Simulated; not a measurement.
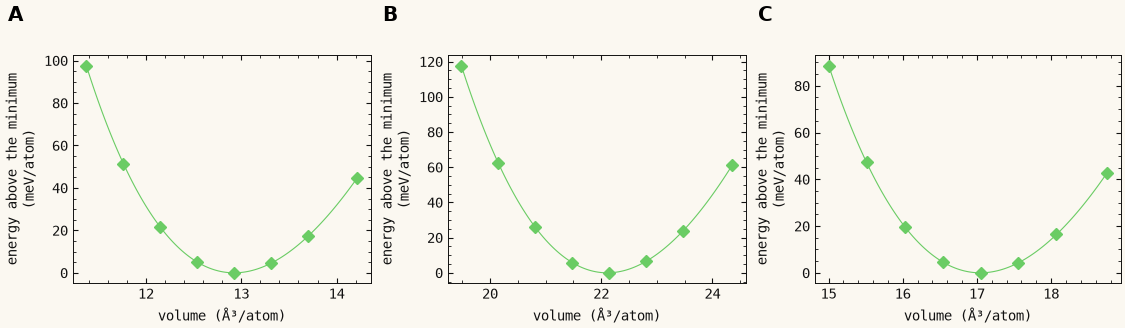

Each panel shows the energy above the minimum against volume for one of these solids: AlCu, Pm-3m (No. 221); Hf, Im-3m (No. 229); ScAl₃, Pm-3m (No. 221).

Calculation: third-order Birch-Murnaghan fit to density functional energies at scaled volumes of the given relaxed cell, shape and atoms relaxed at each volume (as far as symmetry leaves them free); energies count from the fitted minimum; plane waves with PAW datasets, Γ-centred k mesh. Level: r2SCAN, no spin polarisation.

**Match the panels to the solids.**

A is AlCu (energy above the minimum from 0.0 meV/atom to 97.6 meV/atom, V0 12.93 Å³/atom, B0 133 GPa); B is Hf (energy above the minimum from 0.1 meV/atom to 117.7 meV/atom, V0 22.11 Å³/atom, B0 99.9 GPa); C is ScAl₃ (energy above the minimum from 0.0 meV/atom to 88.6 meV/atom, V0 17.05 Å³/atom, B0 93.9 GPa).

Time and hardware: 24 of the runs behind this took 5.2 to 36 s of wall time each (median 6.7 s), on one thread of various Arm Neoverse and Intel Xeon processors. The hosts were shared, so the times are rough. The program was a development build.
